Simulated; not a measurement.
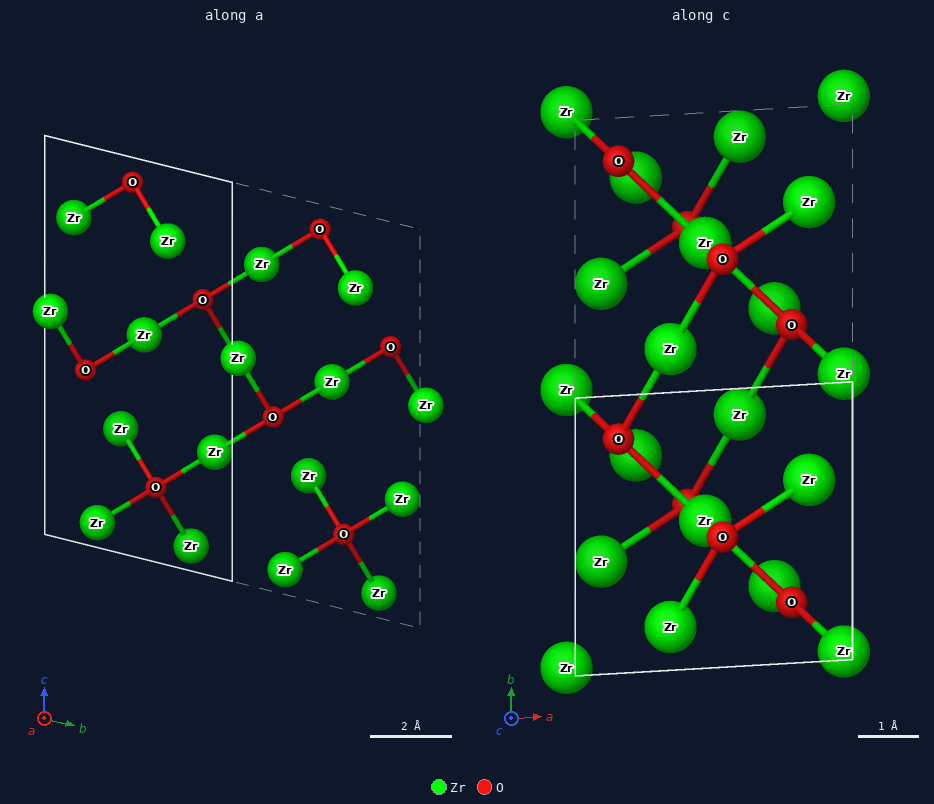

Ball-and-stick representation of a periodic structure, projected along the a axis and along the c axis. A block of 1×2×1 cells is shown, with one simulation cell in solid outline. Some atoms of the next cells are drawn as well.

Full input:
```yaml
crystal:
  lattice:
    - [0.0, -4.800288207, 0.0]
    - [0.0, 0.0, -4.800288207]
    - [9.6005764141, -2.4001441035, 2.4001441035]
  atoms:
    - { symbol: Zr, position: [0.71875, 0.28125, 0.0625] }
    - { symbol: Zr, position: [0.46875, 0.53125, 0.5625] }
    - { symbol: Zr, position: [0.59375, 0.90625, 0.3125] }
    - { symbol: Zr, position: [0.34375, 1.15625, 0.8125] }
    - { symbol: Zr, position: [0.21875, 0.78125, 0.0625] }
    - { symbol: Zr, position: [-0.03125, 1.03125, 0.5625] }
    - { symbol: Zr, position: [0.09375, 0.40625, 0.3125] }
    - { symbol: Zr, position: [-0.15625, 0.65625, 0.8125] }
    - { symbol: O, position: [-0.46875, 1.46875, 0.9375] }
    - { symbol: O, position: [-0.21875, 1.21875, 0.4375] }
    - { symbol: O, position: [0.40625, 0.59375, 0.1875] }
    - { symbol: O, position: [0.15625, 0.84375, 0.6875] }
basis:
  ecutwfc: 420
kpoints:
  mp_grid: { grid: [10, 10, 5] }
hamiltonian:
  xc: pbesol
scf:
  occupations: { method: gaussian, width: 0.15 }
output:
  forces: true
  stress: true
  eigenvalues: true
```
Run as:
```sh
dft run input.yaml --threads 2 --pin off --max-ram 5120MiB --backend cpu --events-out ev --progress --plain --runs-dir out
```

Run with DFT PBEsol, scalar-relativistic, plane waves, PAW and these settings: 420 eV cutoff, a 10×10×5 grid in reciprocal space, Gaussian smearing of 0.15 eV, no spin polarisation.

> What is the band gap, if any?

No gap: in this calculation bands cross the Fermi level.

> What is the computed pressure?

The computed pressure is 0.0 GPa, close to zero. The stress isn't hydrostatic: its largest component is 1.0 GPa in size.

The structure was taken from a structure listed in the Materials Project. The cell was then strained or its atoms displaced on purpose. It was the input of a calculation with the program.

Timing: the PBEsol single point behind this (12 atoms in its input) needed 70 s of wall time on 2 threads of Arm Neoverse V1, with a peak memory of 1.6 GiB. The host was shared, and the program was a development build.
